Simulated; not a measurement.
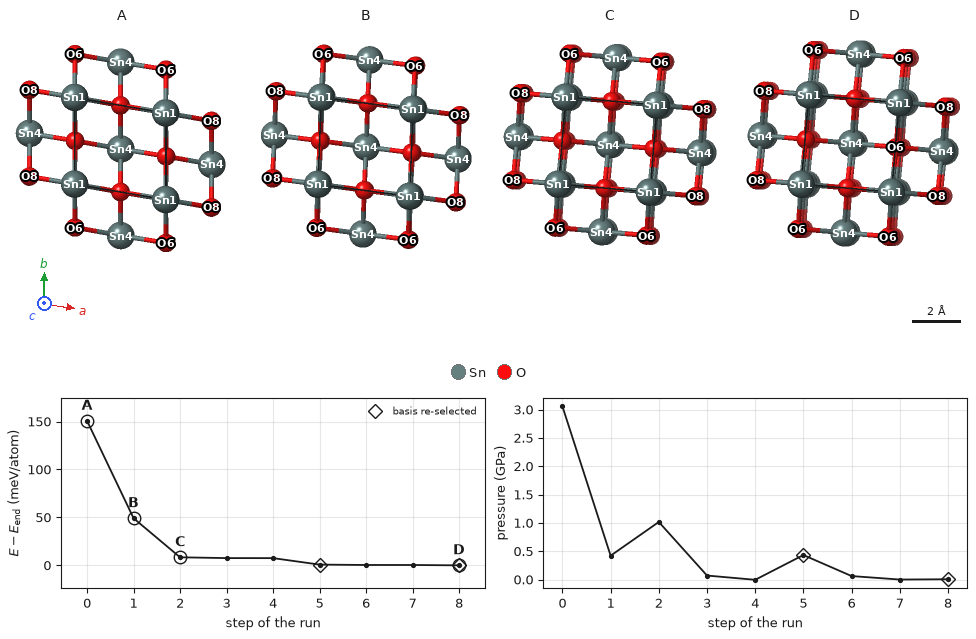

Frames of a relaxation of a crystal of SnO (set up in P1), marked on the history of the run. The picture is a ball-and-stick view of the cell of the calculation, seen along the c axis.

Case: cell sheared at random, sigma 0.06, atoms nudged by 0.01 Å; relaxed back.

Computed with DFT PBE+D3(BJ), scalar-relativistic, plane waves, PAW. Set-up: plane-wave cutoff 420 eV; k-point mesh 10 × 10 × 4; occupations gaussian; smearing width 0.15 eV; no spin polarisation; cell and atoms relaxed; force threshold 0.01 eV/Å; at most 80 steps.

> What happens along the run?

The largest move relative to the cell is that of an O atom, 0.033 Å roughly along [1 1 1]. Largest moves by element: O 0.033 Å, Sn 0.028 Å. The drawn cell changes as follows: a 3.932 → 3.859 Å (−1.9 %), b 3.684 → 3.813 Å (+3.5 %), c 9.731 → 9.517 Å (−2.2 %), β 87.0° → 90.0°, γ 99.6° → 90.0°; the volume changes by +0.9 %. Near-neighbour distances that change, for instance: O–Sn 2.348 → 2.245 Å, O–Sn 2.164 → 2.237 Å, O–Sn 2.190 → 2.237 Å, O–Sn 2.258 → 2.245 Å. Bond angles that change, for instance: O–Sn–O 66.1° → 74.5°, Sn–O–Sn 113.9° → 105.5°, O–Sn–O 82.5° → 74.5°. The space group (tolerance 0.01 Å) goes from P1 (No. 1) to Pmmn (No. 59). Over 6 accepted moves (8 points after the start) the energy falls by 151 meV per atom. Largest force component: 0.48 eV/Å at the start, 0.0007 eV/Å at the end. Pressure: 3.06 GPa at the start and 0.01 GPa at the end. The SCF was repeated twice at an unchanged geometry on a basis and grid sized afresh for the cell, which shifted the energy by 6.7 meV per atom at most. Cost: 6.5 min on 2 threads of Intel(R) Xeon(R) Platinum 8488C (Sapphire Rapids), on a shared host, peak memory 1.2 GiB. Energy changes below include the shifts from bases selected anew. From step 0 to 1: an O atom moves most (0.02 Å), volume +1.6 %, energy −102 meV per atom. From step 1 to 2: an O atom moves most (0.06 Å), volume −2.1 %, energy −40.7 meV per atom. From step 2 to 8: O atoms move most (0.05 Å), volume +1.4 %, energy −8.4 meV per atom.

```
step  E − E(0), meV/atom  largest force component, eV/Å  pressure, GPa  volume, Å³/atom                      note
   0                0.00                         0.4752           3.06           17.346                          
   1             -101.59                         0.3280           0.42           17.629                          
   2             -142.33                         0.1240           1.02           17.263                          
   3             -143.17                         0.0083           0.07           17.399                          
   4             -143.21                         0.0061           0.00           17.411                          
   5             -149.95                         0.0084           0.43           17.411  same geometry, new basis
   6             -150.35                         0.0183           0.06           17.505                          
   7             -150.36                         0.0005           0.00           17.507                          
   8             -150.74                         0.0007           0.01           17.507  same geometry, new basis
```
